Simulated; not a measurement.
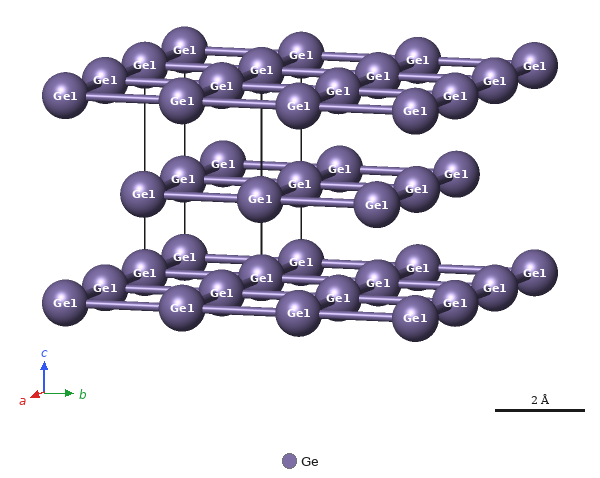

Figure 1. The input geometry (ball-and-stick view of the cell 2 times as large as that of the calculation, set on its symmetry axes, repeated 3 × 3 × 1, seen slightly off an axis; atoms are numbered from 1 in the order of the input). Near neighbours in the crystal (not all of them lie inside the picture): Ge has 4 Ge at 2.79 Å.

# Single-point calculation of Ge

The run: single-point calculation of Ge (1 atom in the cell). Method and program: DFT, PBE, dispersion d3bj, plane waves, PAW.

The structure derives from a Materials Project entry. The run did not end well. Figures and captions count atoms from 1; the log counts them from 0 in places.

## Input file
```yaml
crystal:
  lattice:
    - [0.0, 1.9746328556, 2.3695594267]
    - [1.9746328556, 0.0, 2.3695594267]
    - [1.9746328556, 1.9746328556, 0.0]
  atoms:
    - { symbol: Ge, position: [0.0, 0.0, 0.0] }
  symmetry: { detect: false }
basis:
  ecutwfc: 420
kpoints:
  mp_grid: { grid: [22, 22, 22] }
hamiltonian:
  xc: pbe
  dispersion: d3bj
scf:
  occupations: { method: gaussian, width: 0.15 }
output:
  forces: true
  eigenvalues: true
  stress: true
```

Launch command:
```bash
dft run input.yaml --threads 1 --pin off --max-ram 1228MiB --backend cpu --events-out ev --progress --plain --runs-dir out
```

## The program's output
```
Engine: dft, x86_64-unknown-linux-gnu
Pseudopotentials: kind: paw
Pseudopotential: Ge, paw, valence charge 14, recommended cutoff 420 eV (normal), Ge.paw
Functional definition: PBE
  parameter kappa = 0.804
  parameter beta = 0.06672455060314922
  exchange = pbe_x(kappa = kappa, mu = beta*pi^2/3)
  correlation = pbe_c(beta = beta)
Crystal: 1 atoms, lattice volume = 18.479 Å³
Basis set: ecut = 420 eV, 371 PW (Γ), exchange–correlation on 48×48×40 points (8 copies of the dense FFT grid, shifted against one another)
Bands: 11, of which v1, the nominal top of the filled ones, is band 7 counted from 1 (6 counted from 0)
Symmetry: 1 space group operations
k-points: 5328 of 10648 (time reversal used)
Non-local potential: Ge, projectors of the file, l = 0: 2, l = 1: 2, l = 2: 3, l = 3: 1
PAW form: soft (Blöchl's): semilocal exchange-correlation on the pseudo side does not see the compensation charge
PAW one-centre angular grid: Ge, 590 points (default); XC on 64 Gauss nodes
Initial density: superposition of atomic densities (neutral atoms: chi_scale 0, normalization atom), corrected by the library's trained network
Initial wavefunctions: pseudopotential atomic-orbital guess
Functional: x = pbe(κ = 0.804, μ = 0.2195149727645171), c = pbe(β = 0.06672455060314922)
SCF iter   1: F=—  HF=-4295.000071 eV  |F-HF|=—  |Δ(HF+E_count)|=         —  Δρ=1.36e-3  dr2=2.92e-4  ethr=1.77e-3  ⟨swp⟩=5.0  Hψ=318860  notcnv=0
preconditioner: auto → none  [metal: Δε(μ)=0.017 eV  Ē_g=27.187 eV  σ=0.150 eV  W_gap=0.06  n_scr=0 (ndim 8)  ℏωp=32.3 eV  f_vac=0.000  D(μ)=0.41/eV (n_scr^D=0)]
Error: SIGTERM received: cancelled by the caller after 1 completed SCF iterations
```

## What the run reported

```json
{"quantity": "outcome", "value": "stopped at the time limit"}
{"quantity": "space group (tolerance 0.01 Å)", "value": "I4/mmm (139)"}
{"quantity": "hardware", "value": "1 thread of an x86-64 CPU, shared host"}
{"quantity": "wall time", "value": "18 s"}
{"quantity": "peak memory", "value": "1.2 GiB"}
```

Settings chosen away from the usual ones: crystal.symmetry set to {"detect": false}. The run was cut off by its time limit, so the output is incomplete.
